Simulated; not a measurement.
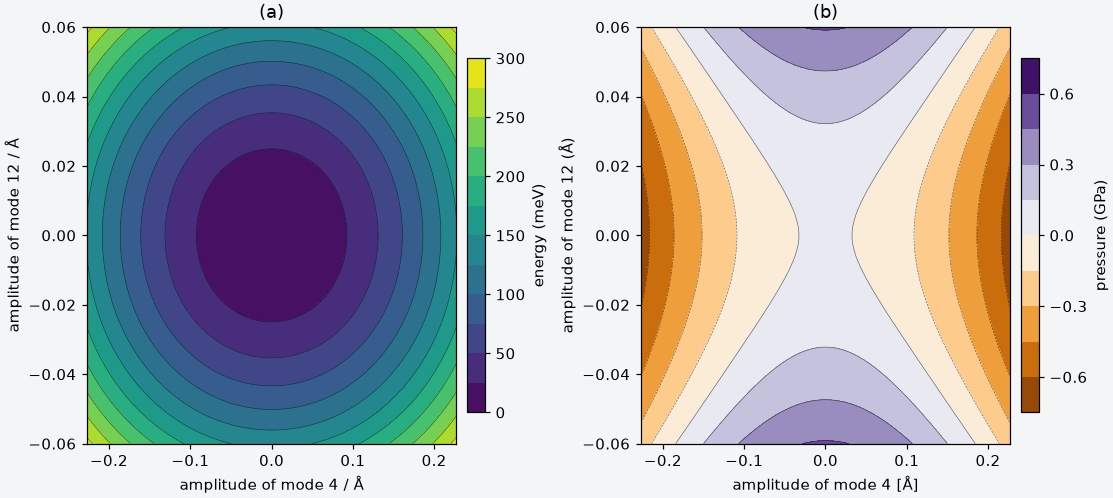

Ge (Fd-3m, No. 227; 4 atoms in the cell). 
- The energy is mapped over two normal modes frozen in (zone-centre modes of the 4-atom cell of this scan, which folds in the wave vector (0, 1/2, 1/2) of the primitive cell).
- Coordinates scanned: (1) amplitude of mode 4 (74 cm⁻¹), largest displacement; (2) amplitude of mode 12 (274 cm⁻¹), largest displacement.
- Nothing is relaxed (the cell and all other modes fixed).
- The grid has 7 × 7 points; 16 points were computed and 33 follow by symmetry.
- Points are written as (first, second).
- Energies: meV per cell, counted from the lowest grid point.
- All numbers below come from DFT PBE, scalar-relativistic, plane waves, PAW. Settings: cutoff 420 eV, k-mesh 12×12×8 in the order of the run's cell vectors, gaussian smearing 0.15 eV, no spin polarisation.

Panel (a) is the energy and panel (b) the computed pressure on the same grid.

The picture shows filled contours. Between grid points the surface is interpolated.

Question: How does the pressure vary over the map, and what is it at the lowest grid point?

Answer: It runs from −0.66 GPa at (−0.227 Å, 0.00 Å) to 0.46 GPa at (0.000 Å, −0.06 Å). At the lowest grid point, (0.000 Å, 0.00 Å), it is 0.01 GPa.

PAW datasets: the set soft_1.

The run behind this (4 atoms in its input) took 37 min of wall time on 2 threads of Arm Neoverse N1. Command: `dft run input.yaml --threads 2 --pin off --max-ram 4096MiB --backend cpu --events-out ev --progress --plain --runs-dir out`. The host was shared with other jobs. The program was a development build.
